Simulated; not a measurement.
## LiPt in space group P-6m2: the states at the Fermi level

```cif
data_structure
_symmetry_space_group_name_H-M 'P 1'
_symmetry_Int_Tables_number 1
_cell_length_a 2.7280
_cell_length_b 2.7280
_cell_length_c 4.2260
_cell_angle_alpha 90.000
_cell_angle_beta 90.000
_cell_angle_gamma 120.000
_cell_volume 27.24
loop_
_atom_site_label
_atom_site_type_symbol
_atom_site_fract_x
_atom_site_fract_y
_atom_site_fract_z
_atom_site_occupancy
Li1 Li 0.00000 0.00000 0.50000 1
Pt1 Pt 0.66667 0.33333 0.00000 1
```

Theory: DFT PBE, scalar-relativistic, plane waves, PAW; levels and slopes on a dense k mesh at the converged density. No spin polarisation. k mesh for the levels: 30×30×18. Cell and positions as given, without relaxation (residual pressure 4 GPa).

## 1. The sheets

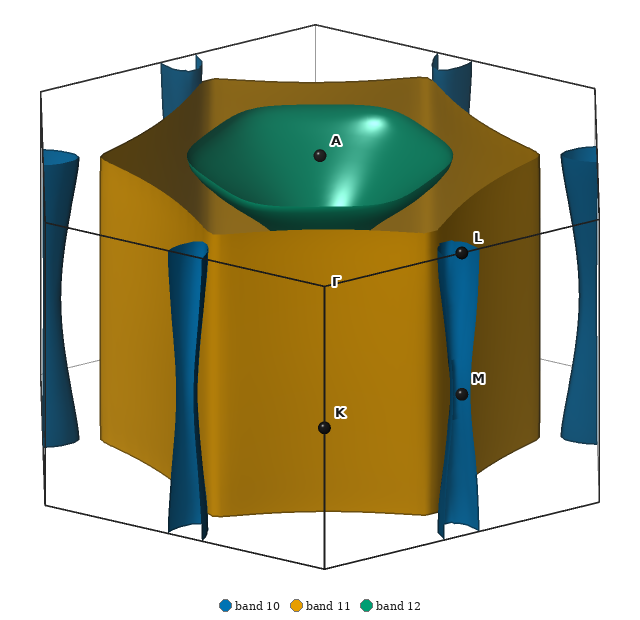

Computed Fermi surface of this crystal. Each colour is one band. The brighter face of a sheet looks towards empty states.

Q: Describe the Fermi surface sheet by sheet.

A: Three bands cross the Fermi level.

Band 10: three open hole tubes parallel to Γ–A.
Band 11: one open electron tube parallel to Γ–A.
Band 12: one electron pocket centred at A (6.0 % of the zone).
A pocket cut by a face of the zone is counted once with the part on the opposite face.

Q: What does the calculation give for N(E_F) and the Drude plasma frequency?

A: The density of states at the Fermi level is 0.61 states/eV per primitive cell. The intraband plasma frequencies along the cartesian axes x, y and z of the cell as given are 7.8, 7.8 and 3.5 eV.

## 2. Cuts and bands

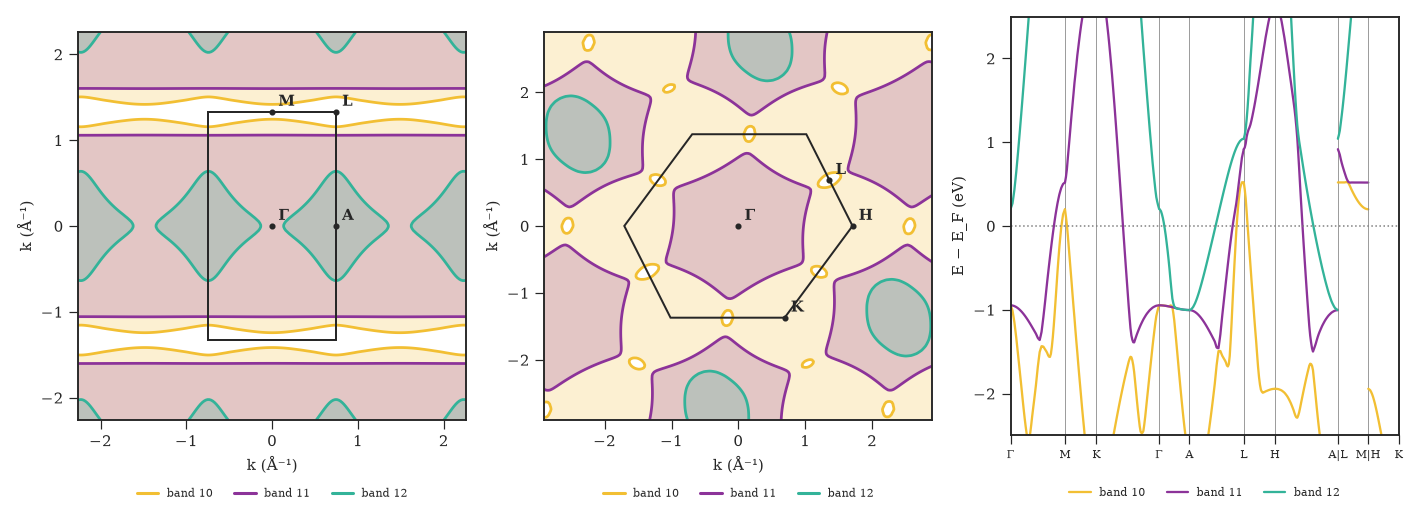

This crystal: cuts through the Fermi surface in the plane through Γ, A and M and the plane through Γ, H and L, filled states shaded, and the bands that cross the Fermi level.

Q: For each band, read its level at the labelled points (eV from the Fermi level).

A:
| band | Γ | A | K | H | M | L |
| --- | --- | --- | --- | --- | --- | --- |
| band 10 | −0.95 | below | below | −1.94 | +0.20 | +0.52 |
| band 11 | −0.95 | −1.00 | above | above | +0.52 | +0.92 |
| band 12 | +0.21 | −1.00 | above | above | above | +1.04 |

Negative values are filled states; "above" and "below" lie outside the plotted window.

## 3. Weight on the atoms

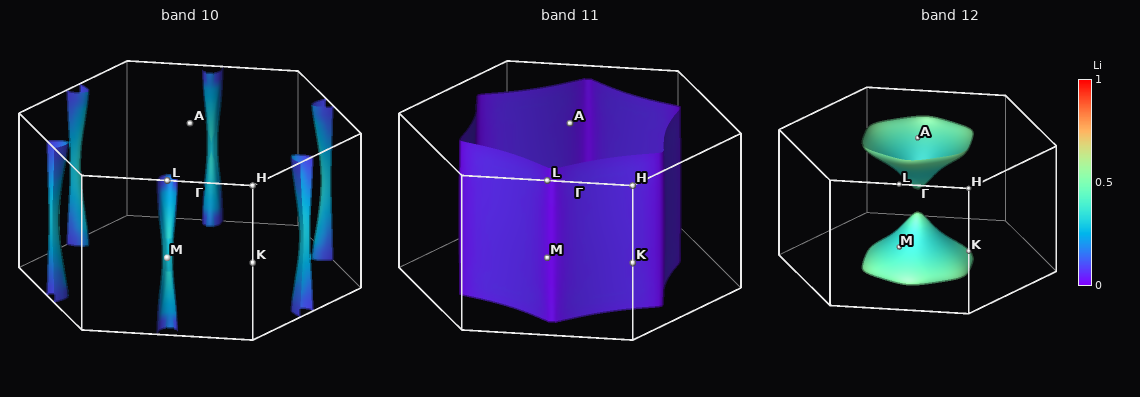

Fermi surface of this crystal, coloured by the weight of the states on Li (Voronoi cells).

Q: On which elements do the states at the Fermi level lie?

A: Band 10: Pt (77 %) and Li (23 %). Band 11: Pt (95 %); Li holds 5 %. Band 12: Pt (55 %) and Li (45 %).

## 4. Speeds

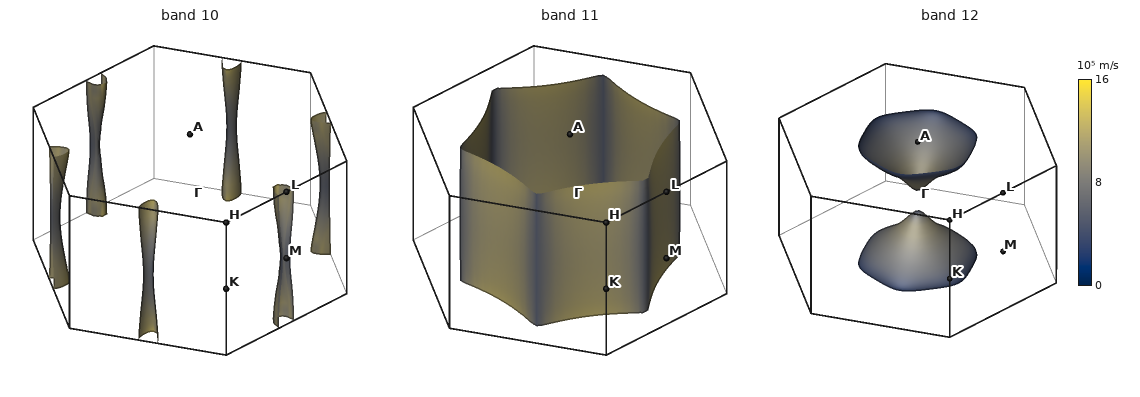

Fermi surface of this crystal, coloured by the Fermi speed.

Q: How fast are the electrons on each sheet?

A: Band 10: 6.6 to 13 × 10⁵ m/s over most of the sheet, 9.3 × 10⁵ m/s on average over states. Band 11: 5.2 to 12 × 10⁵ m/s over most of the sheet, 9.5 × 10⁵ m/s on average over states. Band 12: 4.0 to 9.5 × 10⁵ m/s over most of the sheet, 6.4 × 10⁵ m/s on average over states.

Q: Which of these bands adds most to the density of states at the Fermi level?

A: Band 11, with 0.33 of 0.61 states/eV per cell.

Spin-orbit coupling is left out; with Pt it can split, shift or remove sheets. Necks and pockets thinner than about two mesh steps aren't resolved, so separate pockets may in truth be joined.

The run (self-consistency and the dense mesh) took 47 s on 1 thread of Intel(R) Xeon(R) Platinum 8375C CPU @ 2.90GHz (Ice Lake) (shared host), peak memory 0.48 GiB.
